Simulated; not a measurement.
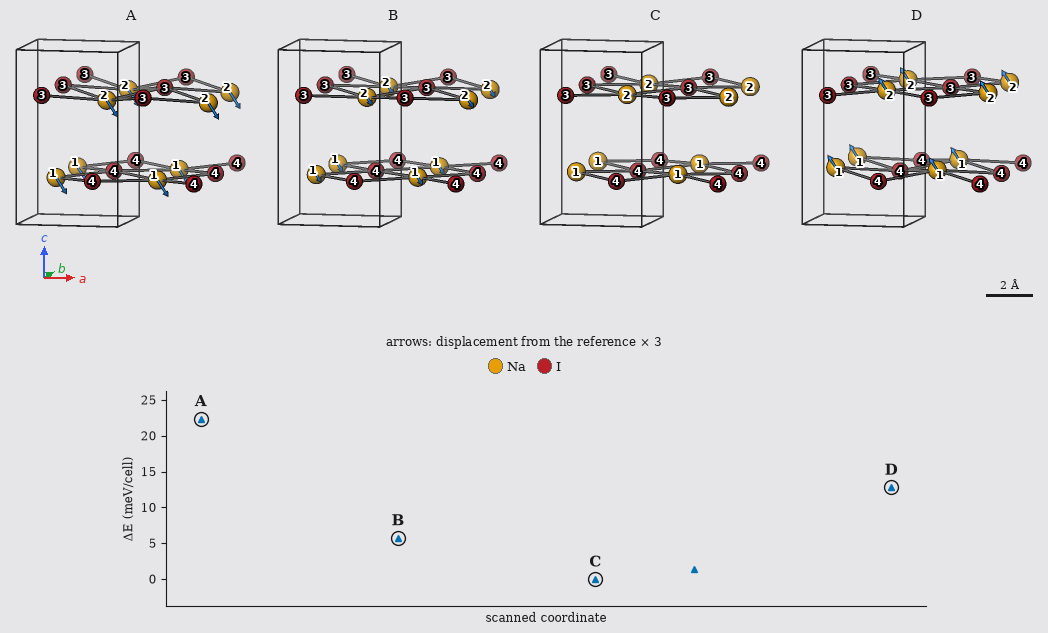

Frames of a one-coordinate scan of crystalline NaI (Pmma). Style: ball-and-stick. Shown: the cell of the calculation, repeated 2 × 2 × 1 with one cell outlined, slightly off an axis. Blue arrows: displacements from the reference.

Computed with an electronic-structure code, DFT LDA, scalar-relativistic, plane waves, PAW. Settings: plane-wave cutoff 420 eV; k-point mesh 6 × 6 × 4; occupations gaussian; smearing width 0.05 eV; no spin polarisation. Energies (free energies at the smearing named) are counted from the cell as listed in its source, which wasn't relaxed.

Question: Which coordinate changes from frame to frame?

Answer: The whole Na sublattice is shifted rigidly, towards the nearest copy of atom 2 (Na) at 4.202 Å, all else fixed. In the frames the displacement is −0.30 Å (A), −0.15 Å (B), 0.00 Å (C), 0.225 Å (D). Of the computed points the lowest is at the displacement 0.00 Å, 0.0 meV/cell. At the ends of the scan the energy is 22.4 meV/cell (−0.30 Å) and 12.8 meV/cell (0.225 Å). A fit over the points gives a curvature at zero of about 0.5 eV/Å² per cell. At the highest point the shortest interatomic distance is 3.03 Å, against 3.15 Å in the reference. The distortion takes the space group from Pmma to Pm.

Timing: 5 of the runs behind this (LDA single point; inputs of 4 atoms) took 13 to 25 s of wall time each (median 23 s), on one thread (processor not recorded). Launch command: `dft run input.yaml --threads 1 --pin off --max-ram 1228MiB --backend cpu --events-out ev --progress --plain --runs-dir out`. The program was a development build.
